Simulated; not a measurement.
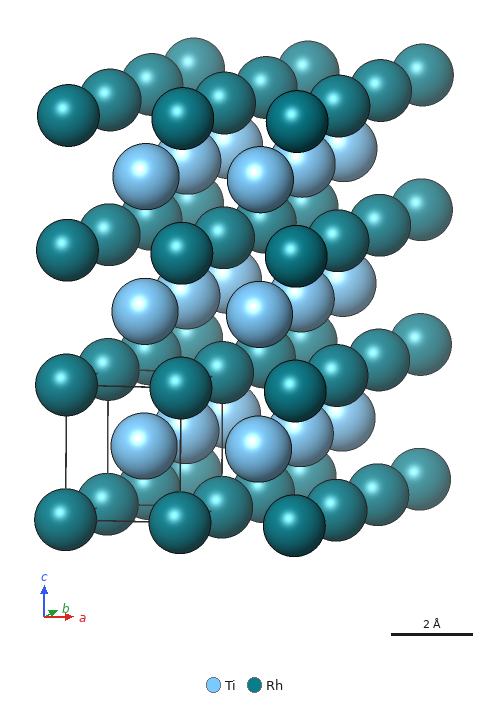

*The structure as given in the input (spheres-only view of the cell of the calculation, repeated 2 × 3 × 3, seen slightly off an axis).*

# Band-structure calculation, with input and output: TiRh

- system: TiRh (C2/m, 2 atoms in the cell)
- method: DFT, PBEsol, all-electron LAPW, scalar-relativistic, no spin polarisation

The structure derives from an entry of the Crystallography Open Database. It belongs to a series of runs on one base structure; here: equal xy, yz and zx shear strains of +2 %.

What the program printed
```
LAPW: plane waves up to 8.378 Å⁻¹, error target 1.0e-3 eV per atom; small_component_spin mean_spin; Ti in spheres of 1.310 Å, 12 of its electrons in bands, Dirac shells []; Rh in spheres of 1.366 Å, 27 of its electrons in bands, Dirac shells [] (how accurate: hamiltonian.pseudopotentials.lapw.basis_error, Limitations)
Engine: dft, x86_64-unknown-linux-gnu
Pseudopotentials: kind: all_electron
Pseudopotential: Ti, LAPW, valence charge 12, lapw/all_electron/scalar/gaussian/Ti, Koelling and Harmon's equation, gaussian nucleus
Pseudopotential: Rh, LAPW, valence charge 27, lapw/all_electron/scalar/gaussian/Rh, Koelling and Harmon's equation, gaussian nucleus
Functional definition: PBEsol
  exchange = pbesol_x
  correlation = pbesol_c
Crystal: 2 atoms, lattice volume = 29.900 Å³
Basis set: ecut = 267.42562769089733 eV, 285 PW (Γ), exchange–correlation at level 2
Bands: 24, of which v1, the nominal top of the filled ones, is band 20 counted from 1 (19 counted from 0)
Symmetry: 4 space group operations
Space group: C2/m (ITA 12), of the structure as read, at distance tolerance 3.1e-5 Å
k-points: 336 of 1210
Non-local potential: Ti, projectors of the file, none
Non-local potential: Rh, projectors of the file, none
Initial density: superposition of atomic densities (chi_scale 0.1, normalization cell, long waves kept (reshape's long-wave potential 0.00 eV rms))
Initial wavefunctions: plane waves of lowest kinetic energy (no species holds an atomic orbital)
Functional: x = pbesol(κ = 0.804, μ = 0.12345679012345678), c = pbesol(β = 0.046)
iter 1 solved again at ethr=2.74e-3 eV; its pass at ethr=1.00e-1 eV (dr2=1.07e0 eV) is discarded
SCF iter   1: F=—  HF=-153333.349611 eV  |F-HF|=—  |Δ(HF+E_count)|=         —  Δρ=5.54e-2  dr2=1.07e0  ethr=2.74e-3  ⟨swp⟩=2.0  Hψ=54442  notcnv=0
preconditioner: auto → Kerker (q_TF=auto, 2.852 Å⁻¹)  [metal: Δε(μ)=0.009 eV  Ē_g=4.784 eV  σ=0.050 eV  W_gap=0.04  n_scr=14 (ndim 8)  ℏωp=24.5 eV  f_vac=0.000  D(μ)=1.95/eV (n_scr^D=18)]
SCF iter   2: F=—  HF=-153334.376020 eV  |F-HF|=—  |Δ(HF+E_count)|=    1.03e0  Δρ=9.20e-2  dr2=4.72e0  ethr=2.74e-3  ⟨swp⟩=2.3  Hψ=24030  notcnv=0  recentre
iter 3 solved again at ethr=2.34e-4 eV; its pass at ethr=2.74e-3 eV (dr2=9.14e-2 eV) is discarded
SCF iter   3: F=—  HF=-153332.319926 eV  |F-HF|=—  |Δ(HF+E_count)|=    2.06e0  Δρ=1.96e-2  dr2=9.16e-2  ethr=2.34e-4  ⟨swp⟩=2.0  Hψ=40851  notcnv=0
SCF iter   4: F=—  HF=-153332.221113 eV  |F-HF|=—  |Δ(HF+E_count)|=         —  Δρ=7.12e-3  dr2=1.57e-2  ethr=2.34e-4  ⟨swp⟩=2.0  Hψ=25477  notcnv=0
the basis was enlarged: its passes take 825.6 KiB over the memory plan, 1 of 1 planned eigensolver slots
SCF iter   5: F=—  HF=-153332.219430 eV  |F-HF|=—  |Δ(HF+E_count)|=   1.68e-3  Δρ=2.82e-3  dr2=2.42e-3  ethr=4.03e-5  ⟨swp⟩=2.0  Hψ=24292  notcnv=0
SCF iter   6: F=—  HF=-153332.219173 eV  |F-HF|=—  |Δ(HF+E_count)|=   2.58e-4  Δρ=9.39e-4  dr2=3.56e-4  ethr=6.22e-6  ⟨swp⟩=2.0  Hψ=24291  notcnv=0
SCF iter   7: F=—  HF=-153332.219149 eV  |F-HF|=—  |Δ(HF+E_count)|=   2.40e-5  Δρ=3.07e-4  dr2=2.83e-5  ethr=9.14e-7  ⟨swp⟩=2.0  Hψ=24291  notcnv=0
SCF iter   8: F=—  HF=-153332.219139 eV  |F-HF|=—  |Δ(HF+E_count)|=   9.14e-6  Δρ=9.88e-5  dr2=3.72e-6  ethr=7.26e-8  ⟨swp⟩=2.0  Hψ=24291  notcnv=0
SCF iter   9: F=—  HF=-153332.219140 eV  |F-HF|=—  |Δ(HF+E_count)|=   3.06e-7  Δρ=5.61e-5  dr2=1.77e-6  ethr=9.55e-9  ⟨swp⟩=2.0  Hψ=24291  notcnv=0
SCF iter  10: F=—  HF=-153332.219139 eV  |F-HF|=—  |Δ(HF+E_count)|=   3.22e-7  Δρ=2.98e-5  dr2=3.96e-7  ethr=4.53e-9  ⟨swp⟩=2.0  Hψ=24291  notcnv=0
SCF iter  11: F=-153332.219139 eV  HF=-153332.219139 eV  |F-HF|=2.64e-8  |Δ(HF+E_count)|=   1.59e-7  Δρ=5.71e-6  dr2=6.64e-9  ethr=1.01e-9  ⟨swp⟩=2.0  Hψ=24291  notcnv=0
SCF 1 converged in 11 iterations: F = -153332.219139 eV  dr2 = 6.64e-9
```

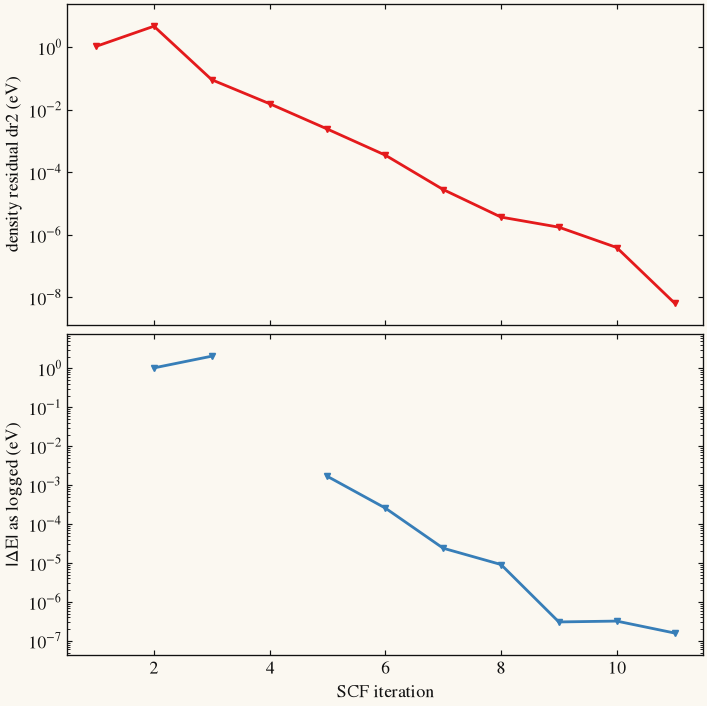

*Convergence of the self-consistent field: density residual dr2 and size of the energy change against the SCF iteration.*

The residual comes down, with one marked jump up, by a factor of about 4, at step 2.

```
NSCF: frozen V_eff on 41 k-points
SCF converged after 11 iterations
Free energy (F): -153332.219139 eV
Harris-Foulkes:  -153332.219139 eV  (|F-HF|=2.64e-8)
Internal energy: -153332.200254 eV  (E = F + TS)
E sigma→0 (E₀):  -153332.209697 eV
Entropy (-TS):   -0.018885 eV (-9.442 meV/atom)
Fermi energy:    19.575327 eV
--- Per-component energies (eV) ---
  E_band       = -3000.782945
  E_kinetic    = 158968.570347
  E_xc         = -4837.269394
  E_electrostatic = -307463.501207  (all electrons and nuclei)
  E_smearing   = -0.018885  (= −TS)
  E_closure    = 0.000000  (closes the sum)
  E_atoms      = -153315.383063  (free atoms, spherical and without spin; not in F)
  Σ components = -153332.219139   (vs F -153332.219139, Δ=0.00e0)
  Basis errors (estimates in eV, not in F): energy 2.0e-4 per atom: plane waves 1.7e-4 (8.7e-5 summed), levels above the bands 1.4e-22, relativity 1.9e-8, radial functions 2.8e-5, core shells 4.5e-7; eigenvalues (radial functions only) 1.9e-6; not estimated: angular momenta, meshes, grids; target (lapw.basis_error) 1.0e-3; muffin-tin radii Ti 1.310 Å, Rh 1.366 Å
--- Forces (eV/Å), atoms counted from 1 ---
  atom   1  Ti     0.00000000    -0.00000000     0.00000000
  atom   2  Rh     0.00000000    -0.00000000     0.00000000
  max |Σ_I F_I| component: 1.58e-30 eV/Å
--- Stress (GPa, compression-positive) ---
       -7.533325      -1.010439      -1.030982
       -1.010439      -7.533325      -1.030982
       -1.030982      -1.030982      -4.646768
  P = ⅓ Tr σ = -6.5711 GPa (-65.711 kbar)
--- Band table (eV; the first three rows and the last of 336) ---
  k-point 0: bands = ["-277.4556", "-277.4535", "-277.4352", "-277.4347", "-277.4106", "-59.2054", "-37.6416", "-27.1046", "-27.0749", "-27.0516", "-13.9453", "-13.8433", "-13.8363", "12.1150", "14.3726", "14.4942", "17.0398", "17.1982", "17.8313", "19.9073", "20.8022", "22.0103", "22.2193", "22.2959"]
  k-point 1: bands = ["-277.4556", "-277.4535", "-277.4352", "-277.4347", "-277.4106", "-59.2052", "-37.6413", "-27.1063", "-27.0745", "-27.0519", "-13.9563", "-13.8438", "-13.8365", "12.2819", "14.4713", "14.5615", "17.0568", "17.2076", "17.8616", "19.7746", "20.7747", "21.8699", "22.0628", "22.0933"]
  k-point 2: bands = ["-277.4556", "-277.4535", "-277.4352", "-277.4347", "-277.4106", "-59.2047", "-37.6406", "-27.1112", "-27.0733", "-27.0524", "-13.9851", "-13.8449", "-13.8371", "12.7600", "14.7432", "14.7530", "17.1075", "17.2347", "17.9469", "19.4158", "20.6523", "21.4194", "21.5187", "21.9022"]
  k-point 335: bands = ["-277.4556", "-277.4535", "-277.4352", "-277.4347", "-277.4106", "-59.1848", "-37.5762", "-27.1857", "-27.1833", "-27.0977", "-14.0921", "-14.0879", "-13.9962", "15.3445", "15.7072", "15.7249", "17.5762", "17.8037", "17.9738", "18.5639", "19.3015", "21.7791", "22.3184", "27.5685"]
```

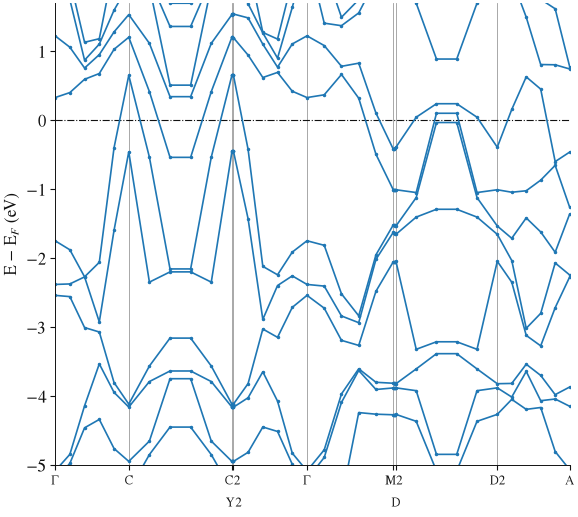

*Band structure along Γ–C–C2–Y2–Γ–M2–D–D2–A, with energies from the Fermi level.*

Bands cross the Fermi level: a metal at this level of theory.

The run was set up as follows.

Input file
```yaml
crystal:
  lattice:
    - [2.988, 0.02988, 0.02988]
    - [0.02988, 2.988, 0.02988]
    - [0.0335, 0.0335, 3.35]
  atoms:
    - { symbol: Ti, position: [0.5, 0.5, 0.5] }
    - { symbol: Rh, position: [0.0, 0.0, 0.0] }
kpoints:
  mp_grid: { grid: [11, 11, 10] }
  band_path:
    path:
      - [0.0, 0.0, 0.0]
      - [0.4903402537, -0.4903402537, 0.0]
      - [-0.4903402537, -0.5096597463, 0.0]
      - [-0.5, -0.5, 0.0]
      - [0.0, 0.0, 0.0]
      - [-0.5, -0.5, -0.5]
      - [-0.4817243368, -0.5182756632, -0.5]
      - [0.4817243368, -0.4817243368, -0.5]
      - [0.0, 0.0, -0.5]
    npoints: 5
scf:
  occupations: { method: fermi_dirac, width: 0.05 }
hamiltonian:
  xc: pbesol
  pseudopotentials: { kind: all_electron, lapw: { basis_error: 0.001 } }
output:
  forces: true
  stress: true
  eigenvalues: true
```

Launch command:
```bash
dft run input.yaml --threads 1 --pin off --max-ram 3072MiB --backend cpu --events-out ev --progress --plain --runs-dir out
```

Results in brief

- outcome: converged
- space group (tolerance 0.01 Å): C2/m (12)
- electrons in bands: 39
- free energy: −153332.2191 eV
- Fermi energy: 19.575 eV
- pressure: −6.57 GPa
- electronic character: metal
- largest force (length of the vector): under 0.001 eV/Å
- hardware: 1 thread of Intel Xeon (Granite Rapids), 64 GiB of memory available, shared host
- wall time: 40 s
- peak memory: 0.98 GiB

Notes

The cell is under a tension of 6.6 GPa at this level, so it is not at its volume of zero pressure.
